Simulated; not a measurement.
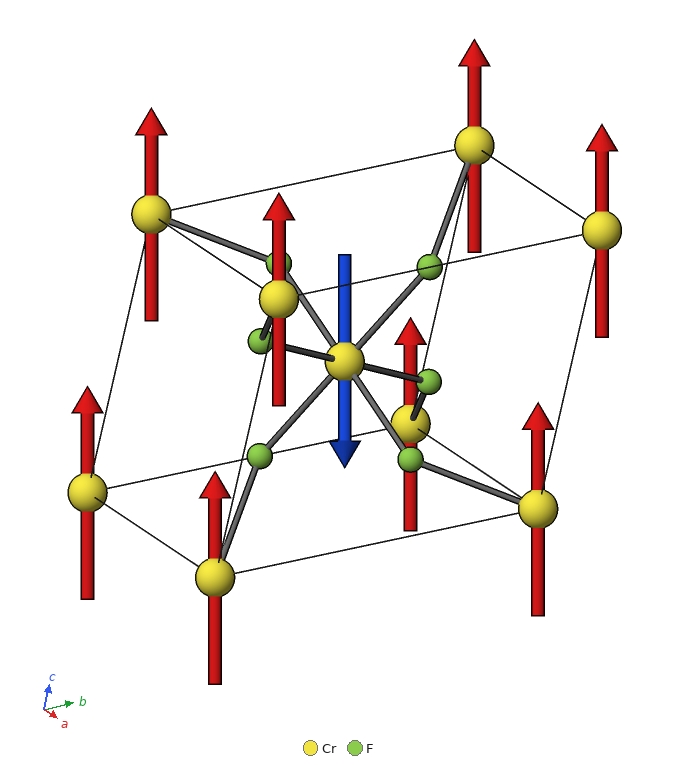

This ball-and-stick model is shown slightly off an axis. The frame is the cell (the run's own, in a reduced setting); atoms at its boundary are shown with their periodic copies. Arrows are the site magnetic moments above 0.25 μB (those induced on non-metal atoms are left out); longer means larger, and red and blue are up and down (without spin-orbit coupling the axis itself is arbitrary).

This is the lowest state found for CrF3. Calculation details: DFT, PAW plane waves, r2SCAN; plane waves up to 500 eV, k-points about 0.33 Å⁻¹ apart, Fermi-Dirac smearing of 0.1 eV, collinear spins.

Read the magnetic state from the picture.

Antiferromagnetic (within this cell). Site moments: 1 Cr +2.3 μB and 1 Cr −2.3 μB. The net spin moment of the whole cell is 0.0 μB.

Where the cell comes from: a measured structure from the Crystallography Open Database, scaled to 96.5 % of the listed volume. No relaxation was applied. It was run through an electronic-structure code as a DFT input.

At this level of theory the cell isn't at rest (compressed, at 15 GPa), so its distances can differ from those at equilibrium, the more so the softer the solid, and its magnetic state may change on relaxation.

Timing: the run behind this (8 atoms in its input) needed 1.7 min of wall time on one thread (processor not recorded). The program was a development build.
